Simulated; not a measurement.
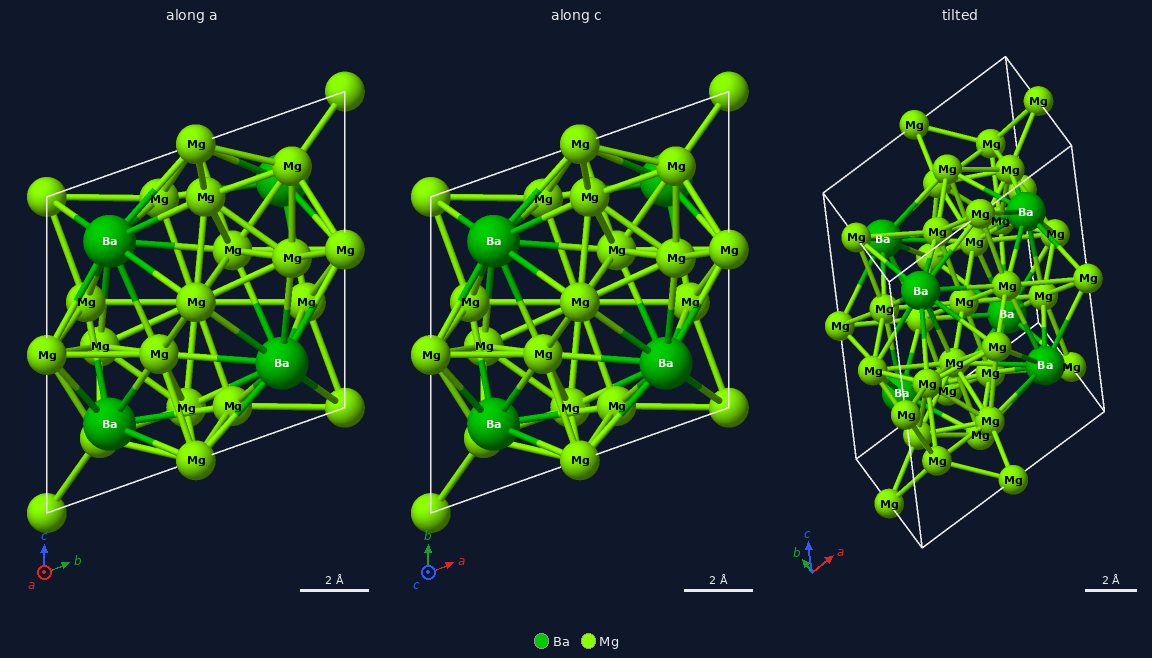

View along the a axis, along the c axis and slightly off an axis, drawn as a ball-and-stick model. The parallelepiped is the unit cell. Cell: a = 10.744 Å, b = 10.744 Å, c = 10.744 Å, α = 60.00°, β = 60.00°, γ = 60.00°.

The solid is Ba6Mg23. Space group Fm-3m (No. 225), lattice face-centred cubic. Cell content: 6 Ba, 23 Mg, that is 1 formula unit. Ba bonds to twelve Mg at about 3.7 to 3.8 Å. Numbers of contacts at bonding distance: Mg 8 to 12 (mean 11.1). The bonds build a three-dimensional framework.

The starting point was a structure listed in the Materials Project. Earlier steps of the study may have refined or changed the cell and positions. The program was used for an electronic-structure calculation on it.

The PBE single point behind this (29 atoms in its input) took 27 s of wall time on one thread of Arm Neoverse V2, with a peak memory of 1.3 GiB. The host was shared, and the program was a development build.
